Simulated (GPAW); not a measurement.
# NaTiO2 (P1) in GPAW: single point with PBE

Aim: the single point of NaTiO2 with PBE.

Everything below comes from runs of GPAW 26.7.0. Logs are shortened: lines on timing, memory, paths and dates and some standing lists are left out, and cuts for length are marked. The log counts tension as positive stress, the text compression.

## Step 1: The cell of the first run

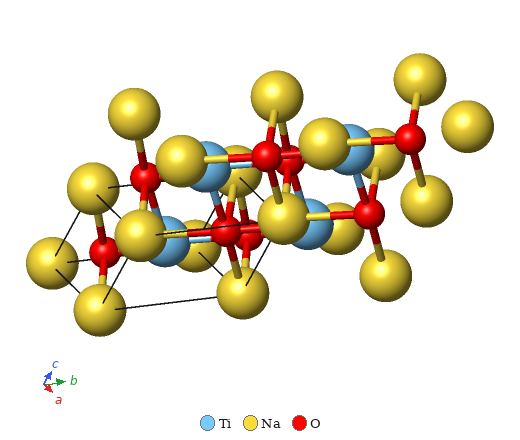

The structure, seen slightly off an axis (titanium blue, sodium yellow, oxygen red).

The cell comes from a database or a generator and needn't be the stable form of this composition.

## Step 2: Single point, PBE (atoms moved at random, drawn with an rms of 0.05 Å)

run.py

```python
from ase import Atoms
from ase.dft.bandgap import bandgap
from ase.io import write
from ase.units import GPa
from ase.parallel import parprint
from gpaw import GPAW, PW

atoms = Atoms(['Ti', 'Na', 'O', 'O'],
              cell=[[1.50659145, 0.8698309792, 5.3990454898],
                    [-1.50659145, 0.8698309792, 5.3990454898],
                    [0.0, -1.7396619584, 5.3990454898]],
              scaled_positions=[[0.509763, 0.48211, 0.516636],
                                [-0.014916, 0.015506, 0.001729],
                                [0.234205, 0.228978, 0.254419],
                                [0.780379, 0.749088, 0.765558]],
              pbc=True)

calc = GPAW(mode=PW(800),
            xc='PBE',
            kpts={'size': (10, 10, 10), 'gamma': True},
            occupations={'name': 'fermi-dirac', 'width': 0.05},
            nbands=29,
            convergence={'density': 1e-05, 'energy': 1e-05},
            maxiter=150,
            txt='gpaw.txt')
atoms.calc = calc
energy = atoms.get_potential_energy()
forces = atoms.get_forces()
stress = atoms.get_stress()
calc.write('gs.gpw')
write('result.traj', atoms)
parprint(f'Energy: {energy:.6f} eV')
parprint('Forces (eV/A):')
parprint(forces.round(4))
parprint('Stress (GPa):', (stress / GPa).round(3))
parprint('Fermi level:', round(calc.get_fermi_level(), 4), 'eV')
parprint(f'Gap: {bandgap(calc)[0]:.4f} eV, direct: {bandgap(calc, direct=True)[0]:.4f} eV')
```

Potentials or basis: GPAW PAW data sets (gpaw-data 1.2.1), pw.

Run with:

```
$ OMP_NUM_THREADS=1 mpirun -n 4 gpaw python run.py
```

gpaw.txt:

```text
__  _  _
 | _ |_)|_||  |
 |__||  | ||/\| - 26.7.0

Input parameters:
  mode=PW(ecut=800.0),
  convergence={'density': 1e-05, 'energy': 1e-05},
  kpts=MonkhorstPack(size=(10, 10, 10), gamma=True),
  maxiter=150,
  nbands=29,
  occupations=Occupations(name='fermi-dirac', width=0.05),
  xc=XC(name='PBE')

Diagonalizing LCAO Hamiltonian
Converting LCAO to pw mode

       O

       Ti

       O

       Na

Atoms  # Å, Bohr magnetons
|   | symbol |         x |         y |         z |    initial magnetic moments |
|---|--------|-----------|-----------|-----------|-----------------------------|
| 0 |     Ti |  0.041662 | -0.036010 |  8.144509 | ( 0.0000,  0.0000,  0.0000) |
| 1 |     Na | -0.045834 | -0.002495 |  0.012520 | ( 0.0000,  0.0000,  0.0000) |
| 2 |      O |  0.007875 | -0.039712 |  3.874366 | ( 0.0000,  0.0000,  0.0000) |
| 3 |      O |  0.047143 | -0.001434 | 12.390944 | ( 0.0000,  0.0000,  0.0000) |

Unit cell  # Å
| periodic |         x |         y |        z |  lengths |    angles |
|----------|-----------|-----------|----------|----------|-----------|
|      yes |  1.506591 |  0.869831 | 5.399045 | 5.672399 | 30.805261 |
|      yes | -1.506591 |  0.869831 | 5.399045 | 5.672399 | 30.805261 |
|      yes |  0.000000 | -1.739662 | 5.399045 | 5.672399 | 30.805261 |

Number of symmetries: 1
Symmetry operations  # r_c * U_cc + t_c -> r_c
|   | kind |            matrix            |
|---|------|------------------------------|
| 0 |  E   |  1, 0, 0,  0, 1, 0,  0, 0, 1 |

BZ-sampling:
  Number of BZ points: 1000
  Number of IBZ points: 504

  Monkhorst-Pack size: [10, 10, 10]
  Monkhorst-Pack shift: [0.05, 0.05, 0.05]

K-points  # in reciprocal-cell coordinates
|     |                                coordinates |     weight |
|-----|--------------------------------------------|------------|
|   0 | (  0.00000000,   0.00000000,   0.00000000) | 0.00100000 |
|   1 | (  0.00000000,   0.00000000,   0.10000000) | 0.00200000 |
|   2 | (  0.00000000,   0.00000000,   0.20000000) | 0.00200000 |
|   3 | (  0.00000000,   0.00000000,   0.30000000) | 0.00200000 |
|   4 | (  0.00000000,   0.00000000,   0.40000000) | 0.00200000 |
|   5 | (  0.00000000,   0.00000000,   0.50000000) | 0.00100000 |
|   6 | (  0.00000000,   0.10000000,  -0.40000000) | 0.00200000 |
|   7 | (  0.00000000,   0.10000000,  -0.30000000) | 0.00200000 |
|   8 | (  0.00000000,   0.10000000,  -0.20000000) | 0.00200000 |
|   9 | (  0.00000000,   0.10000000,  -0.10000000) | 0.00200000 |
| ... |                                            |            |
| 503 | (  0.50000000,   0.50000000,   0.50000000) | 0.00100000 |

Plane wave coefficients: 2198
Cutoff: 800.0 eV

Spin-components: 1 (collinear spins)
Bands:           29
Projectors:      21
Spin-degeneracy: 2
Datatype:        complex128

Parallelization:
  kpt:    4
  domain: 1
  band:   1

Density:
  Valence electrons: 31.0
  Components: 1
  Grid points: [40 40 40]
  Charge: 0.0  # |e|

Potential:
  Grid points: [40 40 40]

species:
  Ti:
    name:    Titanium
    Z:       22.0
    valence: 12
    core:    10
    charge:  0.0  # [|e|]
    compensation charges:
      type: gauss
      rc: 0.38  # [Å]
      lmax: 2
    cutoffs:
      filter: 2.23  # [Å]
      core: 1.02  # [Å]
    projectors
    | kind |    occ | energy [eV] | rcut [Å] |
    |------|--------|-------------|----------|
    |   3s |  2.000 |     -62.623 |    1.270 |
    |   4s |  2.000 |      -4.466 |    1.270 |
    |   3p |  6.000 |     -38.862 |    1.058 |
    |   4p |  0.000 |      -1.466 |    1.058 |
    |   3d |  2.000 |      -4.258 |    1.058 |
    |    d |        |      22.953 |    1.058 |

    Using partial waves for Ti as LCAO basis

  Na:
    name:    Sodium
    Z:       11.0
    valence: 7
    core:    4
    charge:  0.0  # [|e|]
    compensation charges:
      type: gauss
      rc: 0.37  # [Å]
      lmax: 2
    cutoffs:
      filter: 2.17  # [Å]
      core: 2.59  # [Å]
    projectors
    | kind |    occ | energy [eV] | rcut [Å] |
    |------|--------|-------------|----------|
    |   3s |  1.000 |      -2.744 |    1.201 |
    |   2p |  6.000 |     -28.672 |    1.217 |
    |   3p |  0.000 |      -0.743 |    1.217 |
    |    s |        |      24.468 |    1.201 |
    |    d |        |       0.000 |    1.238 |

    Using partial waves for Na as LCAO basis

  O:
    name:    Oxygen
    Z:       8.0
    valence: 6
    core:    2
    charge:  0.0  # [|e|]
    compensation charges:
      type: gauss
      rc: 0.21  # [Å]
      lmax: 2
    cutoffs:
      filter: 1.17  # [Å]
      core: 0.83  # [Å]
    projectors
    | kind |    occ | energy [eV] | rcut [Å] |
    |------|--------|-------------|----------|
    |   2s |  2.000 |     -23.961 |    0.688 |
    |   2p |  4.000 |      -9.029 |    0.598 |
    |    s |        |       3.251 |    0.688 |
    |    p |        |      18.182 |    0.598 |
    |    d |        |       0.000 |    0.619 |

    Using partial waves for O as LCAO basis

Reference energy: -31724.329382  # eV

eigensolver:
  PPCG
  Converge bands: occupied
  niter=2

density mixing:
  MSR1-Mixer
  Pratt-step length: 0.05
  Maximum mixing coefficient: 0.75
  Old densities: 10
  SVD Regularization: 0.005
  Good broyden scale: 1.0
  Trust region scale: 1.0
  Backstep threshold: 4.0
  History deletion threshold: 6.0
  Fourier metric: weight=20.0, sigma=0.015

occupation numbers:
  Fermi-Dirac:
    width: 0.0500  # eV

poisson solver:
  ecut: 6400.0  # eV

xc functional:
  name: PBE with 2 nearest neighbor stencil

convergence criteria:
[... 6 lines left out ...]
|iter     | |      energy | eigst |  dens |
|---------|-|-------------|-------|-------|
|iter:   1| |  -31.325770 | +0.06 |       |
|iter:   2| |  -30.279839 | -2.17 | -0.94 |
|iter:   3| |  -28.202209 | -1.21 | -1.01 |
|iter:   4| |  -28.143768 | -2.59 | -1.52 |
|iter:   5| |  -28.139281 | -3.06 | -1.73 |
|iter:   6| |  -28.139541 | -3.65 | -2.10 |
|iter:   7| |  -28.139547c| -4.68 | -2.94 |
|iter:   8| |  -28.139531c| -5.46 | -3.19 |
|iter:   9| |  -28.139540c| -6.74 | -3.68 |
|iter:  10| |  -28.139540c| -7.77c| -4.21 |
|iter:  11| |  -28.139540c| -7.86c| -4.97 |
|iter:  12| |  -28.139540c| -8.80c| -5.67c|

Converged in 12 steps
Energy contributions relative to reference atoms: (reference = -31724.329382)

Energy contributions:
  Kinetic:          33.304879
  Coulomb:         -34.624041
  Zero:              0.467048
  External:          0.000000
  Xc:              -27.277780
  Entropy:          -0.019292
  Spinorbit:         0.000000
  ----------------------------
  Free energy:     -28.149186
  Extrapolated:    -28.139540

dipole moment: (3.040256, 1.356742, -4.541092)  # |e|*Ang

Fermi level: 7.927
Eigenvalues  # (at kpt = [0.000, 0.000, 0.000])
| band index |      eig [eV] | occ [0-2] |
|------------|---------------|-----------|
|          0 |       -50.437 |     2.000 |
|        ... |               |           |
|          7 |       -12.542 |     2.000 |
|          8 |       -11.267 |     2.000 |
|          9 |         0.278 |     2.000 |
|         10 |         2.078 |     2.000 |
|         11 |         2.143 |     2.000 |
|         12 |         3.753 |     2.000 |
[... 8 lines left out ...]
|         21 |        13.935 |     0.000 |
|         22 |        16.002 |     0.000 |
|        ... |               |           |
|         28 |        24.401 |     0.000 |

No gap
No difference between direct/indirect transitions

Forces  # eV/Ang
|        x |        y |        z |
|----------|----------|----------|
| -0.14290 |  0.11363 | -0.42393 |  # Ti   0
|  0.20641 | -0.07293 |  0.20322 |  # Na   1
|  0.10547 |  0.10671 |  0.08238 |  # O    2
| -0.16899 | -0.14740 |  0.13835 |  # O    3

Stress tensor  # eV/Ang^3
|         x |         y |         z |
|-----------|-----------|-----------|
|  0.000172 | -0.002141 | -0.004607 |
| -0.002141 |  0.003066 | -0.004215 |
| -0.004607 | -0.004215 | -0.034757 |

# Writing to gs.gpw (mode='')
```

Run time: 6.3 min. Hardware: 4 MPI ranks of Arm Neoverse V2, shared host; peak memory 0.49 GiB.

What came out:

| Item | Value |
| --- | --- |
| Free energy | -28.1492 eV |
| Pressure | 1.7 GPa |
| Largest force | 0.462 eV/Å |
| Band gap on the k mesh | none (metal or under the smearing width) |

Forces on the atoms (eV/Å):
```
Ti  -0.143  0.114 -0.424
Na   0.206 -0.073  0.203
O    0.105  0.107  0.082
O   -0.169 -0.147  0.138
```

Levels at points of the mesh, in eV from the Fermi level:
| k point | band 11 | band 12 | band 13 | band 14 | band 15 | band 16 | band 17 | band 18 | band 19 | band 20 |
| --- | --- | --- | --- | --- | --- | --- | --- | --- | --- | --- |
| (0.00, 0.00, 0.00) | -5.85 | -5.78 | -4.17 | -3.74 | -3.72 | 0.13 | 0.21 | 0.74 | 2.11 | 2.83 |
| (0.00, 0.00, 0.50) | -6.32 | -5.87 | -5.67 | -4.90 | -4.50 | -0.45 | 1.43 | 1.52 | 3.04 | 3.31 |
| (0.00, 0.50, 0.00) | -6.29 | -5.86 | -5.65 | -4.92 | -4.50 | -0.48 | 1.43 | 1.51 | 3.04 | 3.30 |
| (0.00, 0.50, 0.50) | -6.29 | -5.56 | -5.53 | -4.73 | -4.52 | -0.81 | 1.43 | 1.51 | 3.19 | 3.29 |
| (0.50, 0.00, 0.00) | -6.22 | -5.81 | -5.56 | -5.01 | -4.51 | -0.56 | 1.43 | 1.49 | 3.09 | 3.18 |
| (0.50, 0.00, 0.50) | -6.34 | -5.66 | -5.54 | -4.68 | -4.51 | -0.73 | 1.43 | 1.53 | 3.20 | 3.34 |
| (0.50, 0.50, 0.00) | -6.36 | -5.67 | -5.55 | -4.67 | -4.51 | -0.71 | 1.43 | 1.53 | 3.21 | 3.35 |
| (0.50, 0.50, 0.50) | -5.81 | -5.75 | -5.41 | -3.82 | -3.79 | 0.14 | 0.23 | 0.80 | 2.87 | 3.04 |

Caveat: an odd number of electrons without spin polarisation forces a metal; a magnetic or distorted state may lie lower; semilocal functionals often make such compounds metallic where correlation or magnetic order opens a gap, which also shifts bond lengths; the program warned that so skewed a cell can give wrong results.
